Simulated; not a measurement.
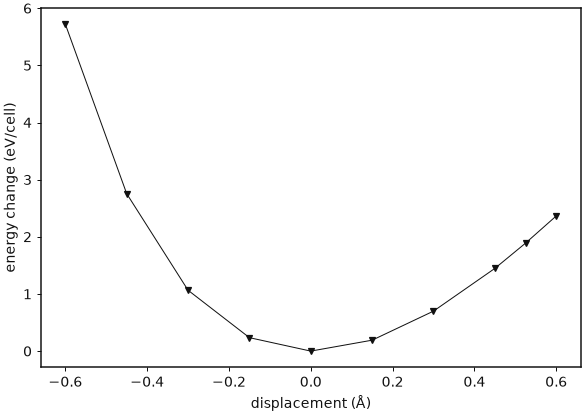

Plotted: energy change against displacement for SiC, space group P6_3mc (No. 186).

Starting cell:
```
CELL_PARAMETERS angstrom
3.09199 0.00000 0.00000
-1.54599 2.67774 0.00000
0.00000 0.00000 5.07376
ATOMIC_POSITIONS crystal
Si 0.33333 0.66667 0.00456
Si 0.66667 0.33333 0.50456
C 0.33333 0.66667 0.38044
C 0.66667 0.33333 0.88044
```

Calculation: one atom of a crystal moved along a line, all else fixed, by plane-wave density functional theory with PAW datasets, free energies less that of the undisturbed cell, pressure positive in compression; scalar-relativistic. Level: PBE, no spin polarisation.

```csv
setting,value
wave cutoff,420 eV
k mesh,12×12×6
occupations,Gaussian
smearing width,0.05 eV
k shift,"(0, 0, 0) (mesh steps)"
start,relaxed
moved atom,3
direction,"(0.7071, 0.7071, 0) (Cartesian unit vector)"
```

From this curve and the settings, what does the calculation give for the force along the direction (sum over moved atoms), pressure and gap on the k mesh at the same points?

The force along the direction (sum over moved atoms) falls from 25.3 eV/Å at displacement −0.600 Å to −6.5 eV/Å at 0.600 Å, and changes sign near 0.00 Å. The pressure goes from 38.0 GPa at displacement −0.600 Å to 14.9 GPa at 0.600 Å, not monotonically, with a low of 0.0 GPa at 0.000 Å. The gap on the k mesh stays open and runs from 1.362 eV at displacement −0.600 Å to 0.502 eV at 0.600 Å, with its largest value, 2.309 eV, at 0.000 Å.

```csv
displacement (Å),force along the direction (sum over moved atoms) (eV/Å),pressure (GPa),gap on the k mesh (eV)
-0.600,25.3,38.0,1.362
-0.450,15.0,18.6,1.539
-0.300,8.0,7.1,1.803
-0.150,3.3,1.6,2.073
0.000,0.0,0.0,2.309
0.150,-2.4,1.2,1.989
0.300,-4.3,4.5,1.576
0.450,-5.6,9.2,1.045
0.525,-6.1,12.0,0.779
0.600,-6.5,14.9,0.502
```

Time and hardware: 10 of the runs behind this (PBE single point; inputs of 4 atoms) took 5.4 to 32 s of wall time each (median 23 s), on one thread of Intel Xeon Platinum 8259CL (Skylake/Cascade Lake). Launch command: `dft run input.yaml --threads 1 --pin off --max-ram 2560MiB --backend cpu --events-out ev --progress --plain --runs-dir out`. The hosts were shared, and the program was a development build.
